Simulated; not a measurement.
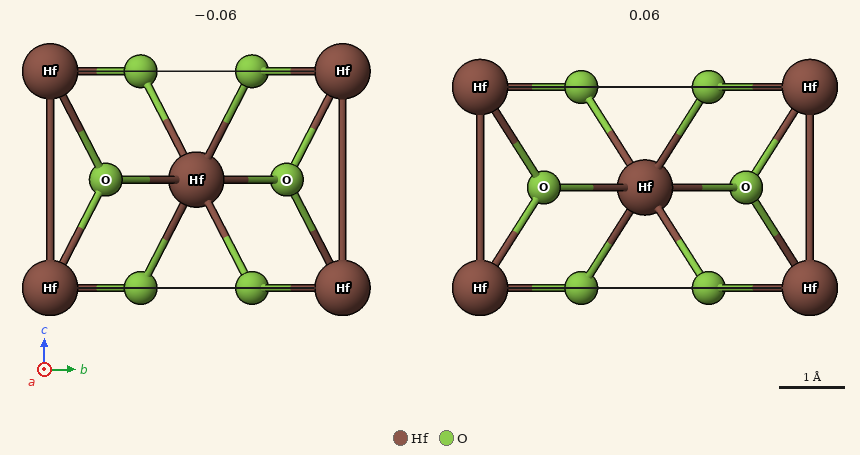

Crystalline HfO2 (set up in P4_2/mnm), under biaxial strain in the a–b plane (c and atoms relaxed), with energies (extrapolated to zero smearing) counted from the relaxed crystal, which is the row at zero. The picture shows the first and the last member. The picture is a ball-and-stick view of the cell of the calculation, seen along the a axis.

Computed with an electronic-structure code: DFT r2SCAN, scalar-relativistic, plane waves, PAW. Set-up: plane-wave cutoff 500 eV; k-point mesh 6 × 6 × 8; occupations gaussian; smearing width 0.02 eV; no spin polarisation; force threshold 0.008 eV/Å.

```json
{"strain": "−0.06", "energy (meV/atom)": "117.64", "a (Å)": "4.548", "c (Å)": "3.370", "band gap (eV)": "4.48"}
{"strain": "−0.04", "energy (meV/atom)": "51.18", "a (Å)": "4.645", "c (Å)": "3.314", "band gap (eV)": "4.61"}
{"strain": "−0.02", "energy (meV/atom)": "?", "a (Å)": "?", "c (Å)": "?", "band gap (eV)": "?"}
{"strain": "0.0", "energy (meV/atom)": "0.00", "a (Å)": "4.838", "c (Å)": "3.220", "band gap (eV)": "4.53"}
{"strain": "0.02", "energy (meV/atom)": "11.78", "a (Å)": "4.935", "c (Å)": "3.183", "band gap (eV)": "4.39"}
{"strain": "0.04", "energy (meV/atom)": "45.38", "a (Å)": "5.032", "c (Å)": "3.151", "band gap (eV)": "4.30"}
{"strain": "0.06", "energy (meV/atom)": "97.58", "a (Å)": "5.128", "c (Å)": "3.125", "band gap (eV)": "4.27"}
```

> Fill in the missing row.

A parabola through three neighbouring rows (−0.06, −0.04, 0.0) gives, with Lagrange weights, (−0.3333)(117.64) + (1.0000)(51.18) + (0.3333)(0.00) = 11.97 meV/atom. The calculation gives 12.50 meV/atom (a = 4.741 Å, c = 3.264 Å). The estimate is 0.53 meV/atom too low. For the gap a parabola through the rows −0.06, −0.04, 0.0 gives 4.63 eV, and the calculation 4.65 eV (semilocal gaps, lower than measured ones as a rule). From the first member to the last: Hf–Hf 3.370 → 3.125 Å, Hf–O 1.991 → 2.225 Å, Hf–O 2.083 → 2.099 Å.

The whole series:

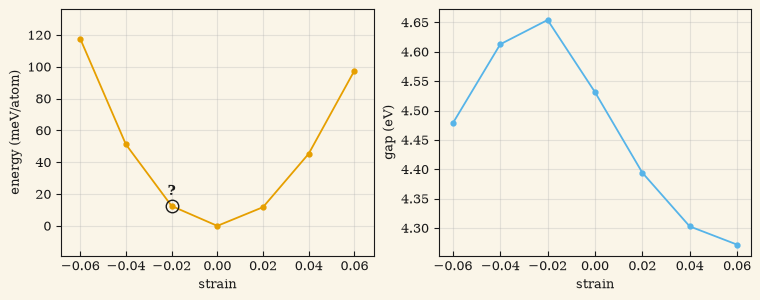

Whether another phase lies lower wasn't checked.

Wall time of the runs with 6 atoms in the input, where recorded: r2SCAN single point, 9.1 s on one thread of Intel Xeon 6975P-C (Granite Rapids); r2SCAN cell relaxation (6 runs), 2.5 to 3.9 min each on one thread of Intel Xeon at 2.5 GHz (Skylake/Cascade Lake). Launch command: `dft run input.yaml --threads 1 --pin off --max-ram 2560MiB --backend cpu --events-out ev --progress --plain --runs-dir out`. Each time covers all that its run computed. The hosts were shared, and the program was a development build.
